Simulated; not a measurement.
**Run report: NbO, single-point calculation**

- system: NbO (6 atoms in the cell)
- method: DFT r2SCAN, scalar-relativistic, plane waves, PAW, spin-polarised

The structure derives from a Materials Project entry. Figures and captions count atoms from 1; the log counts them from 0 in places.

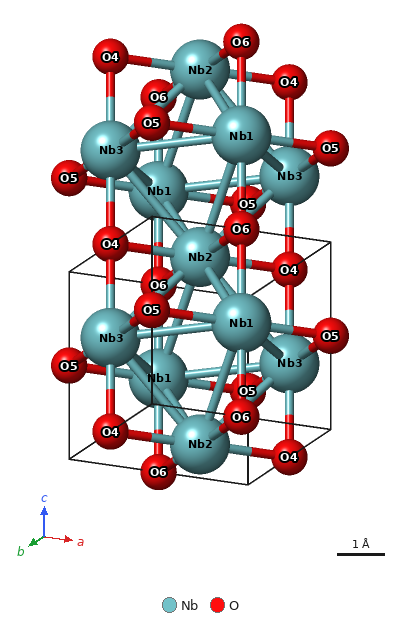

The structure as given in the input (ball-and-stick view of the cell of the calculation, repeated 1 × 1 × 2, seen at an oblique angle; atoms are numbered from 1 in the order of the input). Near neighbours in the crystal (not all of them lie inside the picture): Nb has 8 Nb at 3.01 Å and 4 O at 2.12 Å; O has 4 Nb at 2.12 Å.

Input file
```yaml
crystal:
  lattice:
    - [4.24984649, 0.0, 0.0]
    - [0.0, 4.24984649, 0.0]
    - [0.0, 0.0, 4.24984649]
  atoms:
    - { symbol: Nb, position: [0.5, 0.0, 0.5] }
    - { symbol: Nb, position: [0.5, 0.5, 0.0] }
    - { symbol: Nb, position: [0.0, 0.5, 0.5] }
    - { symbol: O, position: [0.0, 0.5, 0.0] }
    - { symbol: O, position: [0.0, 0.0, 0.5] }
    - { symbol: O, position: [0.5, 0.0, 0.0] }
basis:
  ecutwfc: 500
kpoints:
  mp_grid: { grid: [4, 4, 4] }
hamiltonian:
  xc: r2scan
scf:
  occupations: { method: gaussian, width: 0.1 }
  lower_state_search: "off"
output:
  forces: true
  stress: true
  eigenvalues: true
  populations: true
magnetization:
  spin_polarized: true
```

Run on 1 thread of Intel Xeon (Granite Rapids), 128 GiB of memory available, shared host.

Command:
```bash
dft run input.yaml --threads 1 --pin off --max-ram 2560MiB --backend cpu --events-out ev --progress --plain --runs-dir out
```

Log
```
band count auto-derived: 39 (N_el = 57.0; filled up to band 29; 35 by the electrons, moments and atoms)
Engine: dft, x86_64-unknown-linux-gnu
Pseudopotentials: kind: paw
Pseudopotential: Nb, paw, valence charge 13, recommended cutoff 500 eV (meta_gga), Nb.paw
Pseudopotential: O, paw, valence charge 6, recommended cutoff 500 eV (meta_gga), O.paw
Functional definition: r2SCAN
  parameter k0 = 0.174
  parameter k1 = 0.065
  parameter a1 = 4.9479
  exchange = r2scan_x(k0 = k0, k1 = k1, a1 = a1)
  correlation = r2scan_c
Crystal: 6 atoms, lattice volume = 76.757 Å³
Basis set: ecut = 500 eV, 1935 PW (Γ), exchange–correlation on 128×128×128 points (64 copies of the dense FFT grid, shifted against one another)
Bands: 39, of which v1, the nominal top of the filled ones, is band 29 counted from 1 (28 counted from 0)
Symmetry: 48 space group operations
Space group: Pm-3m (ITA 221), of the structure as read, at distance tolerance 4.2e-5 Å
k-points: 10 of 64
Non-local potential: Nb, projectors of the file, l = 0: 3, l = 1: 2, l = 2: 2, l = 3: 1
Non-local potential: O, projectors of the file, l = 0: 2, l = 1: 2, l = 2: 1
PAW form: soft (Blöchl's): semilocal exchange-correlation on the pseudo side does not see the compensation charge
PAW frozen core: Nb, regenerated for the run's functional (the file was generated under x = pbe(κ = 0.804, μ = 0.2195149727645171), c = pbe(β = 0.06672455060314922))
PAW frozen core: O, regenerated for the run's functional (the file was generated under x = pbe(κ = 0.804, μ = 0.2195149727645171), c = pbe(β = 0.06672455060314922))
PAW one-centre angular grid: Nb, 590 points (default); XC on 160 Gauss nodes
PAW one-centre angular grid: O, 302 points (default); XC on 160 Gauss nodes
Initial density: superposition of atomic densities (chi_scale 0.1, normalization cell, long waves kept (reshape's long-wave potential 0.03 eV rms))
Initial wavefunctions: pseudopotential atomic-orbital guess
Functional: x = r2scan, c = r2scan; τ floored in thin density (d = 2e-4 eV/Å³)
SCF iter   1: F=-15399.387621 eV  HF=-15403.500049 eV  |F-HF|=4.11e0  |Δ(HF+E_count)|=         —  Δρ=3.93e-2 (↑3.93e-2 ↓3.93e-2)  dr2=7.17e0  dr2_τ=3.53e-2  dr2_m=0.00e0  M=0.000 μB ∫|m|=0.000 μB  β_m=0.30  ethr=3.10e-3  ⟨swp⟩=5.9  Hψ=1645  notcnv=0
preconditioner: auto → Resta (q_TF=auto, 2.596 Å⁻¹)  ε∞=6.3  [insulator: Δε(μ)=0.383 eV  Ē_g=10.622 eV  σ=0.100 eV  W_gap=0.61  n_scr=26 (ndim 8)  ℏωp=24.3 eV  f_vac=0.001  D(μ)=3.09/eV (n_scr^D=26)  ε∞_Penn≈6.3]
spin=Collinear: Resta preconditioning applied to the charge; magnetization (m = ρ↑ − ρ↓) channel mixes plain (no charge-response kernel on spin).
SCF iter   2: F=-15400.959392 eV  HF=-15402.426447 eV  |F-HF|=1.47e0  |Δ(HF+E_count)|=    1.07e0  Δρ=2.68e-2 (↑2.68e-2 ↓2.68e-2)  dr2=3.70e0  dr2_τ=1.59e-2  dr2_m=0.00e0  M=0.000 μB ∫|m|=0.000 μB  β_m=0.64  ethr=3.10e-3  ⟨swp⟩=2.0  Hψ=641  notcnv=0  defer=30
SCF iter   3: F=-15399.506440 eV  HF=-15398.379849 eV  |F-HF|=1.13e0  |Δ(HF+E_count)|=    4.05e0  Δρ=4.36e-2 (↑4.36e-2 ↓3.87e-2)  dr2=3.02e-1  dr2_τ=1.65e-1  dr2_m=1.07e0  M=4.115 μB ∫|m|=4.115 μB  ethr=3.10e-3  ⟨swp⟩=2.2  Hψ=736  notcnv=0  defer=32
Mixer restart at iter 3: flushing history
SCF iter   4: F=-15401.547223 eV  HF=-15401.323788 eV  |F-HF|=2.23e-1  |Δ(HF+E_count)|=         —  Δρ=3.02e-2 (↑3.02e-2 ↓3.01e-2)  dr2=5.34e-1  dr2_τ=1.02e-1  dr2_m=5.54e-1  M=1.104 μB ∫|m|=1.220 μB  β_m=0.64  ethr=5.30e-4  ⟨swp⟩=3.8  Hψ=1979  notcnv=0  defer=55
SCF iter   5: F=-15401.950258 eV  HF=-15401.803578 eV  |F-HF|=1.47e-1  |Δ(HF+E_count)|=   4.80e-1  Δρ=1.70e-2 (↑1.56e-2 ↓1.70e-2)  dr2=1.50e-1  dr2_τ=7.10e-3  dr2_m=1.60e-1  M=0.625 μB ∫|m|=0.729 μB  β_m=0.82  ethr=5.30e-4  ⟨swp⟩=2.1  Hψ=1423  notcnv=0  defer=65
SCF iter   6: F=-15401.960009 eV  HF=-15402.038288 eV  |F-HF|=7.83e-2  |Δ(HF+E_count)|=   2.35e-1  Δρ=7.49e-3 (↑6.21e-3 ↓7.49e-3)  dr2=1.12e-1  dr2_τ=4.90e-3  dr2_m=5.99e-3  M=0.472 μB ∫|m|=0.520 μB  β_m=0.77  ethr=2.63e-4  ⟨swp⟩=2.5  Hψ=1486  notcnv=0  defer=68
SCF iter   7: F=-15402.035959 eV  HF=-15402.034664 eV  |F-HF|=1.29e-3  |Δ(HF+E_count)|=   3.62e-3  Δρ=1.78e-3 (↑1.33e-3 ↓1.78e-3)  dr2=3.25e-3  dr2_τ=5.40e-5  dr2_m=9.19e-4  M=0.303 μB ∫|m|=0.323 μB  β_m=0.88  ethr=1.96e-4  ⟨swp⟩=2.0  Hψ=1339  notcnv=0  defer=49
SCF iter   8: F=-15402.037184 eV  HF=-15402.037191 eV  |F-HF|=6.95e-6  |Δ(HF+E_count)|=   2.53e-3  Δρ=6.49e-4 (↑6.49e-4 ↓4.96e-4)  dr2=6.08e-4  dr2_τ=3.12e-5  dr2_m=1.31e-4  M=0.270 μB ∫|m|=0.273 μB  β_m=0.88  ethr=5.70e-6  ⟨swp⟩=2.0  Hψ=1455  notcnv=0  defer=49
SCF iter   9: F=-15402.037562 eV  HF=-15402.037538 eV  |F-HF|=2.34e-5  |Δ(HF+E_count)|=   3.48e-4  Δρ=3.11e-4 (↑3.11e-4 ↓3.00e-4)  dr2=7.88e-5  dr2_τ=6.47e-6  dr2_m=4.14e-5  M=0.233 μB ∫|m|=0.234 μB  β_m=0.94  ethr=1.07e-6  ⟨swp⟩=2.0  Hψ=1318  notcnv=0  defer=49
SCF iter  10: F=-15402.037670 eV  HF=-15402.037655 eV  |F-HF|=1.52e-5  |Δ(HF+E_count)|=   1.17e-4  Δρ=1.35e-4 (↑1.32e-4 ↓1.35e-4)  dr2=2.35e-6  dr2_τ=1.53e-6  dr2_m=1.22e-5  M=0.203 μB ∫|m|=0.204 μB  β_m=0.97  ethr=1.38e-7  ⟨swp⟩=2.0  Hψ=1306  notcnv=0  defer=49
SCF iter  11: F=-15402.037713 eV  HF=-15402.037707 eV  |F-HF|=6.65e-6  |Δ(HF+E_count)|=   5.20e-5  Δρ=9.15e-5 (↑8.92e-5 ↓9.15e-5)  dr2=2.04e-6  dr2_τ=6.34e-7  dr2_m=5.38e-6  M=0.181 μB ∫|m|=0.182 μB  β_m=0.99  ethr=4.13e-9  ⟨swp⟩=2.9  Hψ=1356  notcnv=0  defer=49
SCF iter  12: F=-15402.037753 eV  HF=-15402.037750 eV  |F-HF|=2.65e-6  |Δ(HF+E_count)|=   4.32e-5  Δρ=5.46e-5 (↑5.36e-5 ↓5.46e-5)  dr2=3.68e-7  dr2_τ=2.41e-7  dr2_m=1.98e-6  M=0.152 μB ∫|m|=0.152 μB  β_m=0.99  ethr=3.58e-9  ⟨swp⟩=3.0  Hψ=1433  notcnv=0  defer=49
SCF iter  13: F=-15402.037778 eV  HF=-15402.037777 eV  |F-HF|=6.14e-7  |Δ(HF+E_count)|=   2.75e-5  Δρ=2.85e-5 (↑2.85e-5 ↓2.79e-5)  dr2=4.10e-8  dr2_τ=7.45e-8  dr2_m=5.45e-7  M=0.115 μB ∫|m|=0.115 μB  β_m=1.00  ethr=1.75e-10  ⟨swp⟩=12.8  Hψ=4122  notcnv=0
Mixer restart at iter 13: flushing history
SCF iter  14: F=-15402.037794 eV  HF=-15402.037794 eV  |F-HF|=2.39e-8  |Δ(HF+E_count)|=         —  Δρ=3.06e-6 (↑3.06e-6 ↓3.06e-6)  dr2=4.06e-8  dr2_τ=5.08e-10  dr2_m=0.00e0  M=0.000 μB ∫|m|=0.000 μB  β_m=1.00  ethr=7.20e-11  ⟨swp⟩=7.3  Hψ=1719  notcnv=0
SCF iter  15: F=-15402.037794 eV  HF=-15402.037794 eV  |F-HF|=3.99e-9  |Δ(HF+E_count)|=   7.49e-9  Δρ=1.71e-6 (↑1.71e-6 ↓1.71e-6)  dr2=6.47e-9  dr2_τ=2.96e-10  dr2_m=0.00e0  M=0.000 μB ∫|m|=0.000 μB  ethr=7.11e-11  ⟨swp⟩=6.3  Hψ=1436  notcnv=0
SCF 1 converged in 15 iterations: F = -15402.037794 eV  dr2 = 6.47e-9
  greatest PAW one-centre occupation: 1.000 electrons in one spin orbital (limit 2), on the Nb atom at site 2 (counted from 0), in its partial waves of l = 0
```

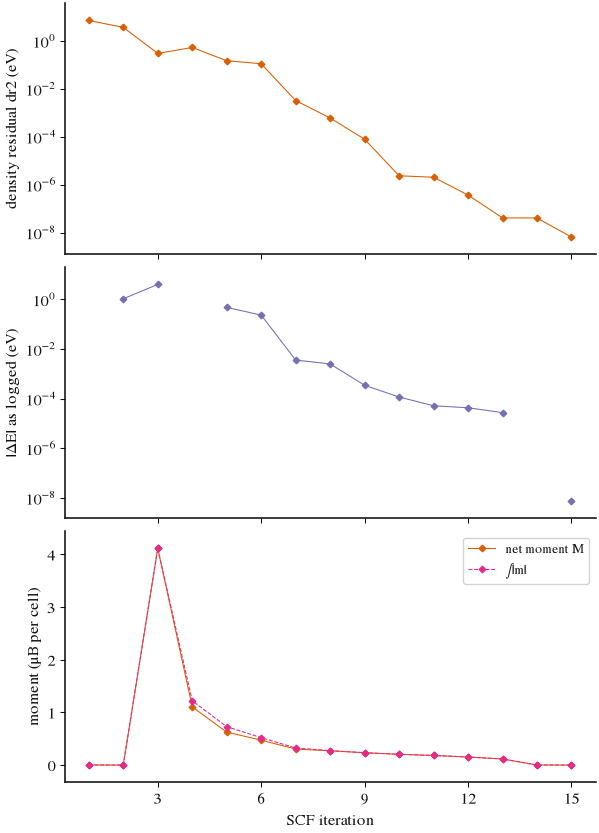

Convergence of the self-consistent field: density residual dr2, size of the energy change and magnetic moment against the SCF iteration. The residual falls almost steadily, with no more than small rises. The net moment starts and ends at 0.0 μB per cell, with excursions between 0.0 and 4.1 on the way, and ∫|m| falls to zero.

```
SCF converged after 15 iterations
Magnetization: 0.0000 μB (28.5000 up, 28.5000 down)
Absolute magnetization: 0.0000 μB (∫|ρ↑−ρ↓|)
Spin contamination: 0.0000 ħ² per cell (⟨S²⟩ above its minimum at these occupations)
Per-site moments (μB) at R_I (Å): [(0.0, 0.8765308385625), (0.0, 0.8765308385625), (0.0, 0.8765308385625), (0.0, 0.8765308385625), (0.0, 0.8765308385625), (0.0, 0.8765308385625)]
Free energy (F): -15402.037794 eV
Harris-Foulkes:  -15402.037794 eV  (|F-HF|=3.99e-9)
Internal energy: -15402.006882 eV  (E = F + TS)
E sigma→0 (E₀):  -15402.022338 eV
Entropy (-TS):   -0.030912 eV (-5.152 meV/atom)
Fermi energy:    16.222210 eV
--- Per-component energies (eV) ---
  E_band       = -307.195371
  E_kinetic    = 1709.002430
  E_local      = -3223.192508  (includes V_loc(G=0)·N_el)
  E_nonlocal   = 496.721964
  E_hartree    = 1052.353276
  E_xc         = -729.119968
  E_vxc        = -1025.626423  (∫ρ·V_xc dr)
  E_paw        = -9749.145374  (= ΣΔE_a)
  E_vpaw       = -432.902099  (= ΣTr[D̂ρ^β])
  E_aug_tail   = 0.003282  (compensation charges beyond the density's cutoff)
  E_vtau       = 64.093240  (kinetic-family band-sum trace: ∫τ·v_τ [+ j·A + Jᵃ·Aᵃ] dr)
  E_ewald      = -4957.956869
  E_core_change = -0.673115  (= ΣΔE_core)
  E_smearing   = -0.030912  (= −TS)
  E_closure    = -0.000000  (closes the sum)
  Σ components = -15402.037794   (vs F -15402.037794, Δ=0.00e0)
--- Forces (eV/Å), atoms counted from 1 ---
  atom   1  Nb     0.00000000    -0.00000000    -0.00000000
  atom   2  Nb     0.00000000    -0.00000000     0.00000000
  atom   3  Nb     0.00000000    -0.00000000    -0.00000000
  atom   4  O      0.00000000     0.00000000     0.00000000
  atom   5  O      0.00000000    -0.00000000     0.00000000
  atom   6  O     -0.00000000    -0.00000000    -0.00000000
  max |Σ_I F_I| component: 7.52e-29 eV/Å
--- Stress (GPa, compression-positive) ---
       -5.538702      -0.000000       0.000000
        0.000000      -5.538702       0.000000
        0.000000       0.000000      -5.538702
  P = ⅓ Tr σ = -5.5387 GPa (-55.387 kbar)
--- Band table (eV; the first three rows and the last of 20) ---
  k-point 0 ↑: bands = ["-41.9459", "-41.7451", "-41.7451", "-17.6717", "-17.6717", "-17.6717", "-17.3514", "-17.3514", "-17.3514", "-16.6280", "-16.6280", "-16.6280", "-6.5031", "-6.1125", "-6.1125", "9.4134", "9.4134", "9.4134", "10.3323", "10.3323", "10.3323", "10.3894", "11.0052", "11.0052", "11.0052", "12.4287", "12.4287", "12.4287", "16.4087", "16.4087", "16.4087", "17.6639", "17.6639", "18.4914", "19.1947", "19.5220", "19.5220", "20.0150", "20.0150"]
  k-point 1 ↑: bands = ["-41.9202", "-41.7707", "-41.7445", "-17.6456", "-17.6150", "-17.6150", "-17.4117", "-17.3740", "-17.3740", "-16.7337", "-16.6664", "-16.6664", "-6.3060", "-5.9725", "-5.7947", "8.4512", "9.0421", "9.2371", "9.2371", "10.1270", "10.1270", "10.4342", "10.6897", "10.6897", "11.0687", "12.6249", "13.4807", "13.4807", "15.9876", "16.9373", "16.9373", "17.5341", "17.8473", "18.5261", "18.5261", "18.6942", "19.1785", "20.0189", "20.0873"]
  k-point 2 ↑: bands = ["-41.8784", "-41.8123", "-41.7438", "-17.6119", "-17.5298", "-17.5298", "-17.4705", "-17.4232", "-17.4232", "-16.8446", "-16.7066", "-16.7066", "-6.2359", "-5.6850", "-5.4565", "7.4686", "7.9688", "9.0486", "9.0486", "10.0802", "10.0802", "10.2295", "10.4104", "10.4104", "11.8826", "12.8689", "15.0186", "15.0186", "15.5349", "16.2436", "16.2436", "16.3549", "18.0827", "18.0827", "18.2347", "18.3521", "19.3381", "20.0229", "20.5051"]
  k-point 9 ↓: bands = ["-41.8093", "-41.8093", "-41.8093", "-18.0173", "-18.0173", "-18.0173", "-17.5101", "-17.0108", "-17.0108", "-17.0108", "-16.4830", "-16.4830", "-4.9291", "-4.9291", "-4.9291", "6.9071", "7.2185", "7.2185", "7.2185", "7.4181", "7.4181", "7.4181", "11.0712", "11.0712", "13.5114", "13.5114", "13.5114", "16.6272", "18.0478", "18.3150", "18.3150", "18.3150", "18.4546", "18.4546", "20.5629", "20.5629", "20.5629", "22.6519", "22.6519"]
--- Löwdin populations: 6 sites ---
  site symbol       q [e]    m [muB]
     0     Nb     12.3183     0.0000
     1     Nb     12.3183     0.0000
     2     Nb     12.3183     0.0000
     3      O      6.6039     0.0000
     4      O      6.6039     0.0000
     5      O      6.6039     0.0000
  spilling = 0.004095 (of n_electrons = 57.000000)
```

File populations.tsv
```
# site	symbol	l	j	q_up	q_dn
# orbitals = lowdin
# n_electrons = 57.000000
# spilling = 0.004095
0	Nb	0_4S	-	0.961831	0.961831
0	Nb	0_5S	-	0.272625	0.272625
0	Nb	1_4P	-	2.991070	2.991070
0	Nb	2_4D	-	1.933628	1.933628
1	Nb	0_4S	-	0.961831	0.961831
1	Nb	0_5S	-	0.272625	0.272625
1	Nb	1_4P	-	2.991070	2.991070
1	Nb	2_4D	-	1.933628	1.933628
2	Nb	0_4S	-	0.961831	0.961831
2	Nb	0_5S	-	0.272625	0.272625
2	Nb	1_4P	-	2.991070	2.991070
2	Nb	2_4D	-	1.933628	1.933628
3	O	0_2S	-	0.847717	0.847717
3	O	1_2P	-	2.454224	2.454224
4	O	0_2S	-	0.847717	0.847717
4	O	1_2P	-	2.454224	2.454224
5	O	0_2S	-	0.847717	0.847717
5	O	1_2P	-	2.454224	2.454224
```

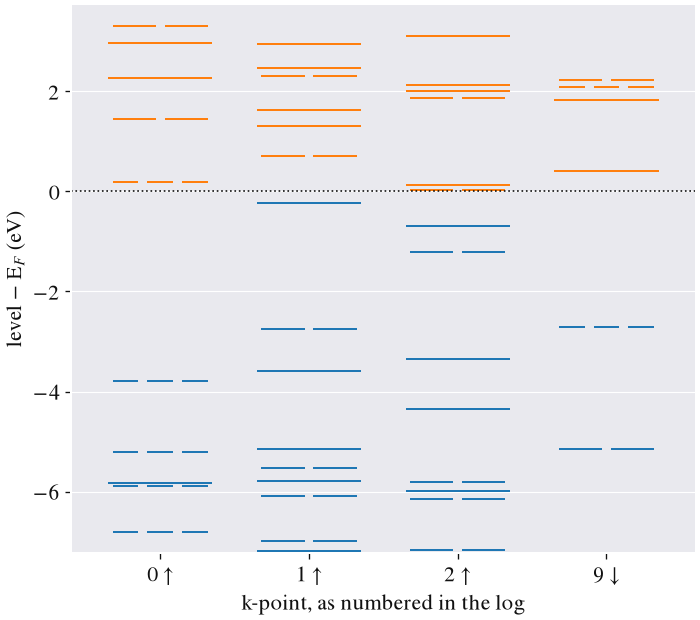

Kohn–Sham levels near the Fermi level (dotted) at the few k-points that the log prints; levels within 0.02 eV of each other stand side by side. The system is metallic on the full mesh.

Key numbers

| quantity | value |
| --- | --- |
| outcome | converged |
| space group (tolerance 0.01 Å) | Pm-3m (221) |
| electrons treated | 57 |
| free energy | −15402.0378 eV |
| Fermi energy | 16.222 eV |
| gap on the k-point mesh | none (metallic) |
| net moment of the cell | 0.00 μB |
| integrated absolute moment | 0.00 μB |
| pressure | −5.54 GPa |
| largest force (length of the vector) | under 0.001 eV/Å |
| wall time | 6.9 s |
| peak memory | 0.5 GiB |

Remarks

The electronic state found may not be the lowest one. The program warns: spin is on but no starting moments are given; the state was not tested for a lower one. The cell is under a tension of 5.5 GPa at this level, so it is not at its equilibrium volume.
